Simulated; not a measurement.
# Calculations on CaO

### Vibrations

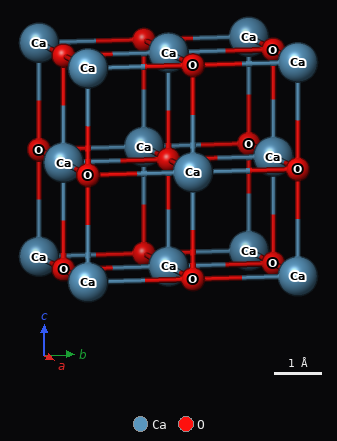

Lattice vibrations of solid CaO relaxed at 4 GPa, space group Fm-3m (No. 225), at the zone centre. Style: ball-and-stick. Shown: the conventional cell (4 times the calculation's cell), slightly off an axis. Lengths and directions refer to the drawn axes.

Method: DFT LDA, scalar-relativistic, plane waves, PAW. (plane-wave cutoff 420 eV; k-point mesh 8 × 8 × 8; occupations fixed; target pressure 4 GPa; no spin polarisation)

Frequencies are those without the non-analytic (LO–TO) term.

> List the optical modes.

The calculation's cell holds 2 atoms, so there are 3 optical modes, in 1 level. The optical modes span T₁u. No level is unstable.

| level | symmetry | frequency (cm⁻¹) | activity |
| --- | --- | --- | --- |
| 1 | T₁u | 312 | infrared-active |

The modes drawn as arrows (one member of each degenerate set):

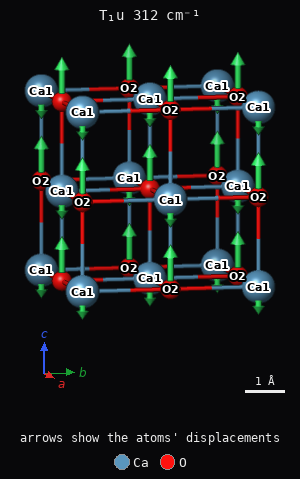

### One mode

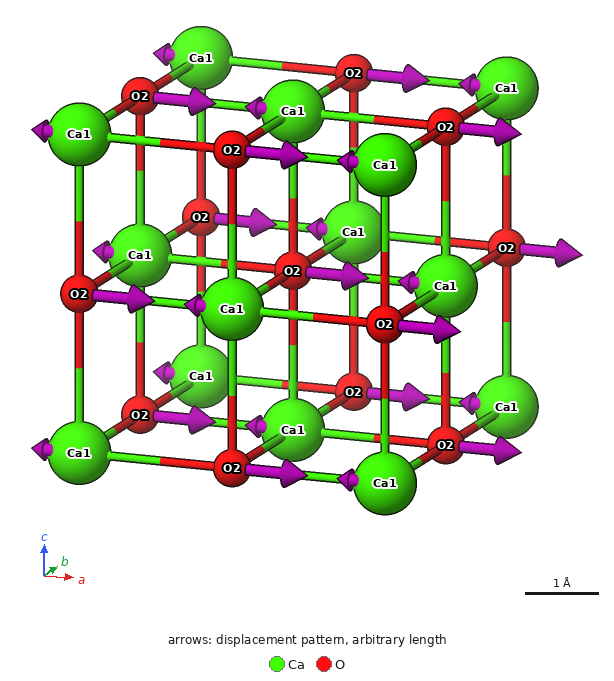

One vibrational mode of a crystal of CaO relaxed at 20 GPa at the zone centre. The purple arrows are the displacements of the atoms (eigenvector over the root of the mass), of arbitrary overall length and sign. The picture is a ball-and-stick view of the conventional cell (4 times the calculation's cell), seen slightly off an axis. Lengths and directions refer to the drawn axes.

Level of theory: DFT LDA, scalar-relativistic, plane waves, PAW. (plane-wave cutoff 420 eV; k-point mesh 10 × 10 × 10; occupations fixed; target pressure 20 GPa; no spin polarisation)

Frequencies are those without the non-analytic (LO–TO) term.

Question: Describe the mode and give its frequency.

Answer: This is the T₁u mode (triply degenerate; one member of the set is drawn) at 378 cm⁻¹, the only optical level, infrared-active by symmetry. The O sublattice moves against the Ca sublattice, along a; it stretches short Ca–O bonds (2.26 Å); the kinetic energy is shared as O 71 %, Ca 29 %. Its infrared intensity is 36 (D/Å)²/amu for the set. The value is the transverse one; the longitudinal partner lies at 647 cm⁻¹.

### Softest mode

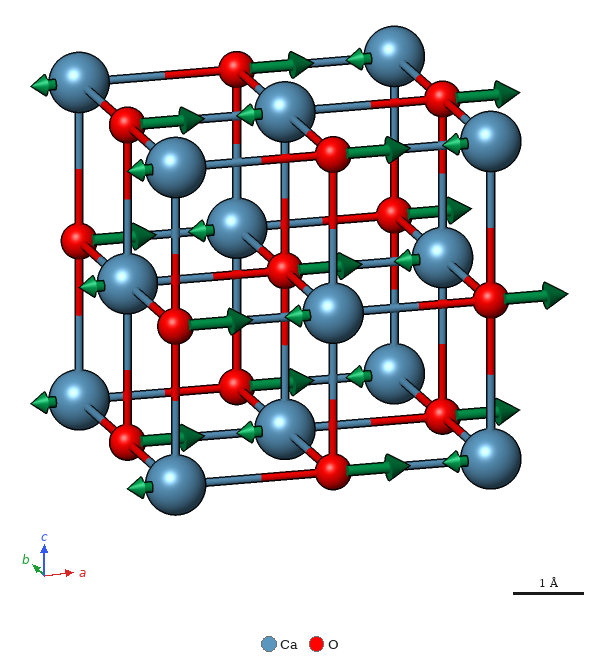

The lowest optical mode of crystalline CaO relaxed at 4 GPa, space group Fm-3m (No. 225), at the zone centre. Displacements are drawn as green arrows; their common scale and sign are arbitrary. Style: ball-and-stick. Shown: the conventional cell (4 times the calculation's cell), slightly off an axis. Lengths and directions refer to the drawn axes.

All numbers below come from DFT PBEsol, scalar-relativistic, plane waves, PAW. (plane-wave cutoff 420 eV; k-point mesh 8 × 8 × 8; occupations fixed; target pressure 4 GPa; no spin polarisation)

Frequencies are those without the non-analytic (LO–TO) term.

Is the structure stable against all modes at this point?

Yes: this softest mode has a real frequency, and so have all others here. That speaks for this wave vector alone: the rest of the zone isn't judged here. This is the T₁u mode (triply degenerate; one member of the set is drawn) at 36.7 meV, the only optical level, infrared-active by symmetry. The O sublattice moves against the Ca sublattice, along a; it stretches short Ca–O bonds (2.36 Å); the kinetic energy is shared as O 71 %, Ca 29 %. Its infrared intensity is 34 (D/Å)²/amu for the set. The value is the transverse one; the longitudinal partner lies at 571 cm⁻¹.

Wall times: LDA phonon run (2 runs), 15 to 24 s each; PBEsol phonon run, 39 s. They ran on one thread of Arm Neoverse N1. Launch command: `dft run input.yaml --threads 1 --pin off --max-ram 1228MiB --backend cpu --events-out ev --progress --plain --runs-dir out`. This isn't a like-for-like benchmark. The hosts were shared with other jobs. The program was a development build.
